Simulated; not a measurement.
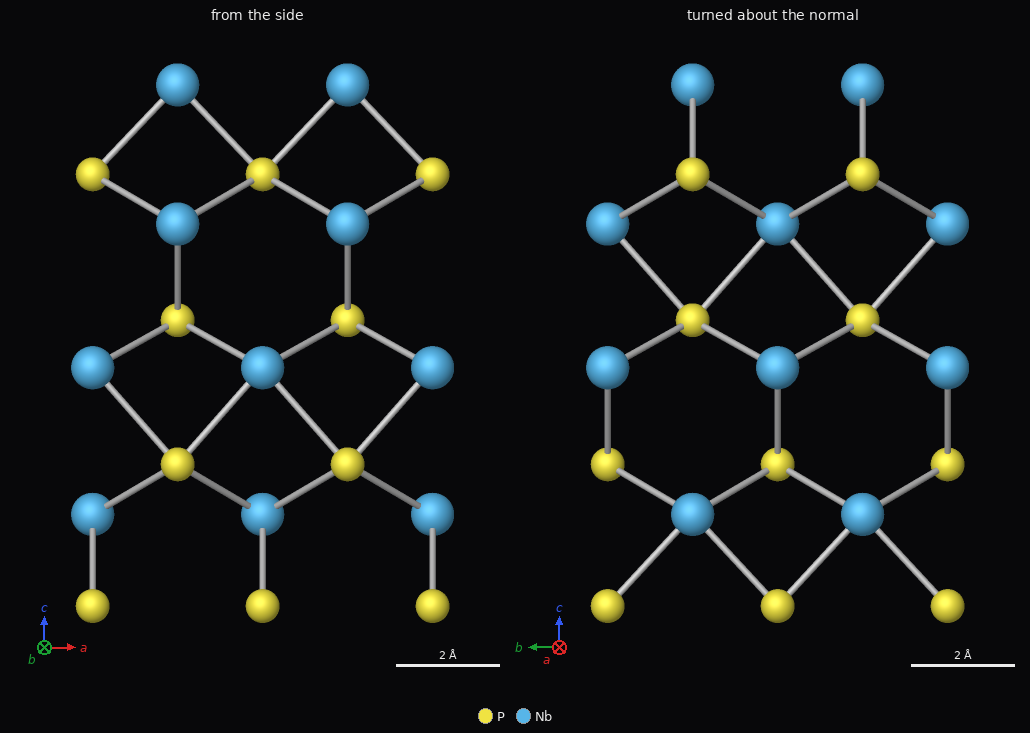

A ball-and-stick picture of a periodic slab, seen from the side and turned about the normal. The surface normal points up in side views; the vacuum is left out. 2×2 cells are drawn in the plane, with atoms at the edges repeated.

The cell holds 4 Nb, 4 P. The slab was cut from bulk NbP (I4_1md).

### Which atoms form the outer planes?

The top face ends in Nb, the bottom face in P. The faces differ, so the slab can carry a dipole.

### What height do the atoms span?

About 10 Å from the lowest to the highest atom.

### How are the atomic planes stacked?

Eight planes: Nb / P / Nb / P / Nb / P / Nb / P.

### Along which plane was the crystal cut?

(0 0 1).

Calculation details: DFT PBEsol, scalar-relativistic, plane waves, PAW; E_cut = 420 eV, Brillouin-zone sampling on a 10×10×1 mesh, Gaussian smearing of 0.1 eV, no spin polarisation.

### What is the work function on either side?

3.73 eV at the top and 5.58 eV at the bottom.

The starting point was a structure based on an entry of the Materials Project, from which, or from its relaxed cell, a slab was cut. The atoms were relaxed in a fixed cell with DFT PBEsol, scalar-relativistic, plane waves, PAW.

Run time: the PBEsol relaxation behind this (8 atoms in its input) took 1.9 min of wall time on one thread of Intel Xeon 6975P-C (Granite Rapids), with a peak memory of 0.71 GiB. Launch command: `dft run input.yaml --threads 1 --pin off --max-ram 2560MiB --backend cpu --events-out ev --progress --plain --runs-dir out`. The host was shared with other jobs. The program was a development build.
